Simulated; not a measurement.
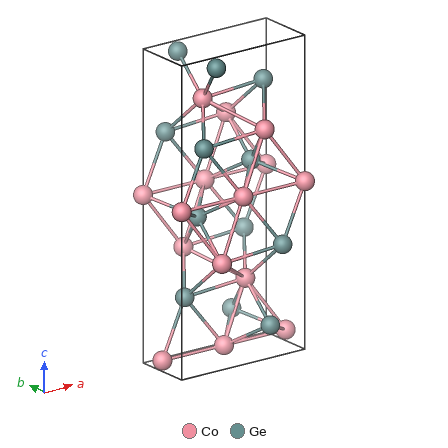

System: CoGe, space group C2/m (No. 12). The picture shows the cell.

Starting cell:
```yaml
crystal:
  lattice:
    - [0.80134, 0.00000, -4.79743]
    - [0.00000, 3.71335, 0.00000]
    - [11.51895, 0.00000, -0.01204]
  atoms:
    - { symbol: Co, position: [0.00000, 0.00000, 0.53480] }
    - { symbol: Co, position: [0.00000, 0.50000, 0.03480] }
    - { symbol: Co, position: [0.50000, 0.00000, 0.53480] }
    - { symbol: Co, position: [0.50000, 0.50000, 0.03480] }
    - { symbol: Co, position: [0.32701, 0.00000, 0.33758] }
    - { symbol: Co, position: [0.32701, 0.50000, 0.83758] }
    - { symbol: Co, position: [0.67299, 0.00000, 0.73202] }
    - { symbol: Co, position: [0.67299, 0.50000, 0.23202] }
    - { symbol: Ge, position: [0.81894, 0.00000, 0.35143] }
    - { symbol: Ge, position: [0.81894, 0.50000, 0.85143] }
    - { symbol: Ge, position: [0.18106, 0.00000, 0.71817] }
    - { symbol: Ge, position: [0.18106, 0.50000, 0.21817] }
    - { symbol: Ge, position: [0.71857, 0.00000, 0.10437] }
    - { symbol: Ge, position: [0.71857, 0.50000, 0.60437] }
    - { symbol: Ge, position: [0.28143, 0.00000, 0.96523] }
    - { symbol: Ge, position: [0.28143, 0.50000, 0.46523] }
```

Method: rigid slide of a crystal across a plane by tilting cell vector c, one fault a cell, unrelaxed, by plane-wave density functional theory with PAW datasets, free energies less that of the undisturbed cell; scalar-relativistic. Level: PBEsol, no spin polarisation.

wave cutoff 420 eV; k mesh 8×10×4; occupations Gaussian; smearing width 0.15 eV; k shift (0, 0, 0) (mesh steps); start relaxed; height of the cut 0 (fraction of cell vector c); slip vector (0, 1) (multiples of cell vectors a and b).

The points at slip 0.6 and 0.8 follow from computed ones by symmetry.

What does the calculation give for the fault energy and shear traction against slip? The slip takes the values 0.0, 0.1, 0.2, 0.4, 0.6, 0.8.

The highest fault energy among the points, a lower bound to the barrier to rigid slip along this vector, is 20100 mJ/m² at slip 0.4; no local minimum, hence no metastable fault, shows among the points. The shear traction goes from 0 GPa at slip 0.0 to −134 GPa at 0.8, not monotonically, with a high of 218 GPa at 0.4 and a low of −218 GPa at 0.6.

```json
{"slip (fraction of the slip vector)": "0.0", "fault energy (mJ/m²)": "0.0", "shear traction (GPa)": "0"}
{"slip (fraction of the slip vector)": "0.1", "fault energy (mJ/m²)": "862.6", "shear traction (GPa)": "50"}
{"slip (fraction of the slip vector)": "0.2", "fault energy (mJ/m²)": "4147.2", "shear traction (GPa)": "134"}
{"slip (fraction of the slip vector)": "0.4", "fault energy (mJ/m²)": "20084.7", "shear traction (GPa)": "218"}
{"slip (fraction of the slip vector)": "0.6", "fault energy (mJ/m²)": "20084.7", "shear traction (GPa)": "-218"}
{"slip (fraction of the slip vector)": "0.8", "fault energy (mJ/m²)": "4147.2", "shear traction (GPa)": "-134"}
```

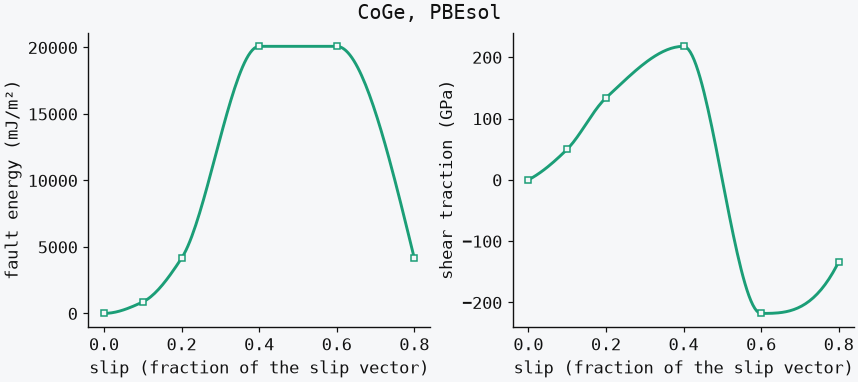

Keep in mind: atoms far too close at some points of the scan; no spin polarisation, a magnetic state may lie lower.

Time and hardware: 4 of the runs behind this (PBEsol single point; inputs of 16 atoms) took 60 s to 3.1 min of wall time each, on 2 threads of Intel Xeon 6975P-C (Granite Rapids). Launch command: `dft run input.yaml --threads 2 --pin off --max-ram 5120MiB --backend cpu --events-out ev --progress --plain --runs-dir out`. The hosts were shared, so the times are rough. The program was a development build.
